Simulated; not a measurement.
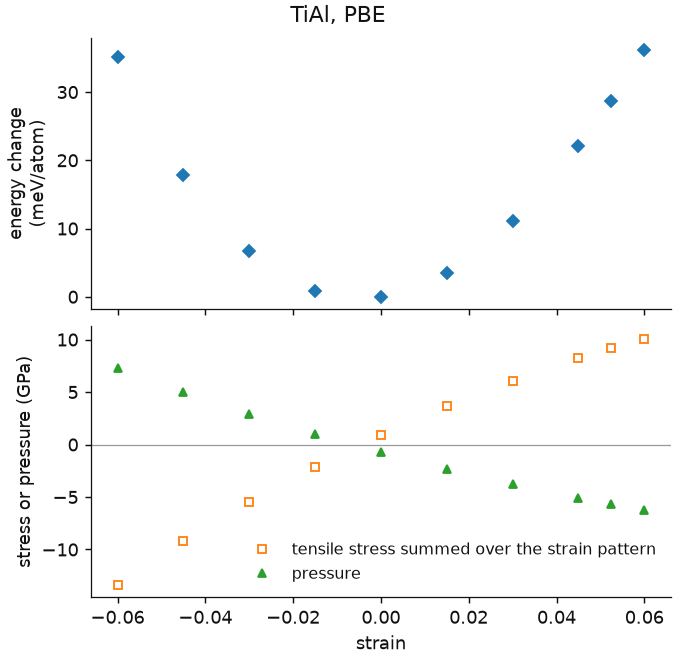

How it was computed, with an electronic-structure code: homogeneous strain of a crystal along one Voigt pattern with engineering shear, fractional coordinates fixed, by plane-wave density functional theory with PAW datasets, free energies less that of the undisturbed cell, pressure positive in compression; scalar-relativistic. Level: PBE, no spin polarisation.

```json
{"setting": "wave cutoff", "value": "420 eV"}
{"setting": "k mesh", "value": "16×16×12"}
{"setting": "occupations", "value": "Gaussian"}
{"setting": "smearing width", "value": "0.15 eV"}
{"setting": "k shift", "value": "(0, 0, 0) (mesh steps)"}
{"setting": "start", "value": "as given"}
{"setting": "strain pattern", "value": "(0, 1, 0, 0, 0, 0) (xx yy zz yz xz xy with engineering shear)"}
```

Starting cell:
```xyz
2
Lattice="2.8373 0.0000 0.0000 0.0000 2.8373 0.0000 0.0000 0.0000 4.0591" Properties=species:S:1:pos:R:3 pbc="T T T"
Ti    0.0000    0.0000    0.0000
Al    1.4186    1.4186    2.0295
```

Figure. Energy change, tensile stress summed over the strain pattern and pressure against strain for TiAl, space group P4/mmm (No. 123).

The energy rises on both sides of the starting structure, which is therefore the lowest of these points. The energy change is 35.13 meV/atom at strain −0.0600 and 36.12 meV/atom at 0.0600; the lowest computed point is at strain 0.0000 (0.00 meV/atom), and no other minimum shows. The tensile stress summed over the strain pattern rises from −13.4 GPa at strain −0.0600 to 10.1 GPa at 0.0600, and changes sign near −0.005. The pressure falls from 7.3 GPa at strain −0.0600 to −6.3 GPa at 0.0600, and changes sign near −0.006. The slope of stress against strain at the start, which at zero pressure is the clamped-ion constant C22, is 192 GPa.

Limits of the calculation: reference crystal is not relaxed.

Cost: 10 of the runs behind this (PBE single point; inputs of 2 atoms) needed 10 to 17 s of wall time each (median 11 s), on one thread of Arm Neoverse V1 or Intel Xeon Platinum 8259CL (Skylake/Cascade Lake). Launch command: `dft run input.yaml --threads 1 --pin off --max-ram 2560MiB --backend cpu --events-out ev --progress --plain --runs-dir out`. The hosts were shared with other jobs. The program was a development build.
